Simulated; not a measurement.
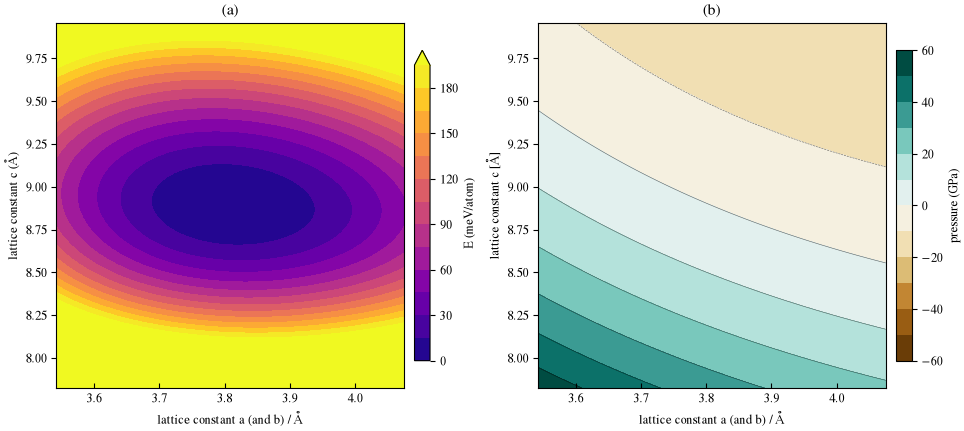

LiMgBN₂ (I-4m2, No. 119; 5 atoms in the cell). The energy is mapped over the lattice constants a and c of the conventional cell. The first coordinate is: lattice constant a (and b); the second: lattice constant c. Nothing is relaxed (fractional coordinates fixed). The grid has 7 × 7 points. Points are written as (first, second). Energies: meV/atom, counted from the lowest grid point. Theory: DFT PBE, scalar-relativistic, plane waves, PAW. Settings: cutoff 520 eV, k-mesh 8×8×8, gaussian smearing 0.05 eV, no spin polarisation.

Panel (a) is the energy and panel (b) the computed pressure on the same grid.

The picture shows filled contours, one colour for all values above the top of the scale. Between grid points the surface is interpolated.

Question: How does the pressure vary over the map, and what is it at the lowest grid point?

Answer: It runs from −18 GPa at (4.075 Å, 9.957 Å) to 57 GPa at (3.542 Å, 7.824 Å). At the lowest grid point, (3.809 Å, 8.890 Å), it is 0 GPa.

Run time: the run behind this (5 atoms in its input) took 16 min of wall time on one thread of Intel Xeon at 2.5 GHz (Skylake/Cascade Lake). Command: `dft run input.yaml --threads 1 --pin off --max-ram 2048MiB --backend cpu --events-out ev --progress --plain --runs-dir out`. The host was shared with other jobs. The program was a development build.
